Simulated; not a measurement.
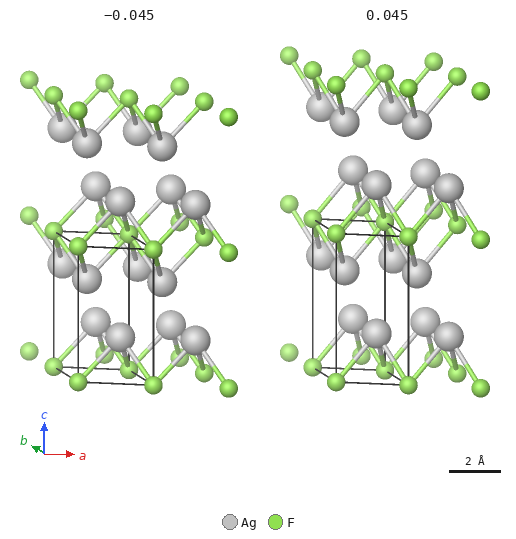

Solid Ag$_{2}$F (set up in P-3m1), under uniaxial strain along c (a, b and atoms relaxed), with energies (extrapolated to zero smearing) counted from the relaxed crystal, which is the row at zero. The picture shows the first and the last member. A ball-and-stick model of the cell of the calculation, repeated 2 × 2 × 2 with one cell outlined, seen slightly off an axis.

Computed with an electronic-structure code: DFT PBE+D3(BJ), scalar-relativistic, plane waves, PAW. (plane-wave cutoff 420 eV; k-point mesh 18 × 18 × 8; occupations gaussian; smearing width 0.1 eV; no spin polarisation; force threshold 0.008 eV/Å)

| strain | energy (meV/atom) | a (Å) | c (Å) |
| --- | --- | --- | --- |
| −0.045 | 12.34 | 3.050 | 5.515 |
| −0.03 | ? | ? | ? |
| −0.015 | 1.42 | 3.001 | 5.688 |
| 0.0 | 0.00 | 2.980 | 5.775 |
| 0.015 | 1.47 | 2.961 | 5.861 |
| 0.03 | 5.89 | 2.944 | 5.948 |
| 0.045 | 13.28 | 2.929 | 6.035 |

Question: Fill in the missing row.

Answer: A parabola through three neighbouring rows (−0.045, −0.015, 0.0) gives, with Lagrange weights, (0.3333)(12.34) + (1.0000)(1.42) + (−0.3333)(0.00) = 5.53 meV/atom. The calculation gives 5.60 meV/atom (a = 3.024 Å, c = 5.602 Å). The estimate is 0.07 meV/atom too low. From the first member to the last: Ag–Ag 2.758 → 2.880 Å, Ag–F 2.445 → 2.508 Å.

The whole series:

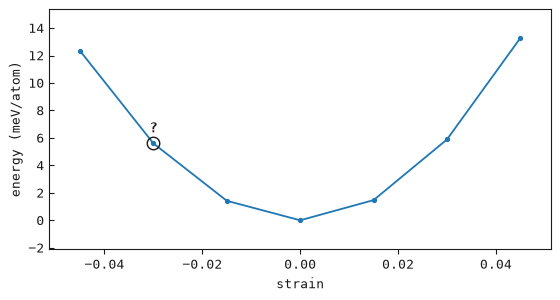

Wall time of the runs with 3 atoms in the input, where recorded: PBE+D3(BJ) single point, 4.5 s; PBE+D3(BJ) cell relaxation (6 runs), 80 to 97 s each. They ran on one thread (processor not recorded). Launch command: `dft run input.yaml --threads 1 --pin off --max-ram 1331MiB --backend cpu --events-out ev --progress --plain --runs-dir out`. The times give a sense of scale, and aren't a controlled comparison. The program was a development build.
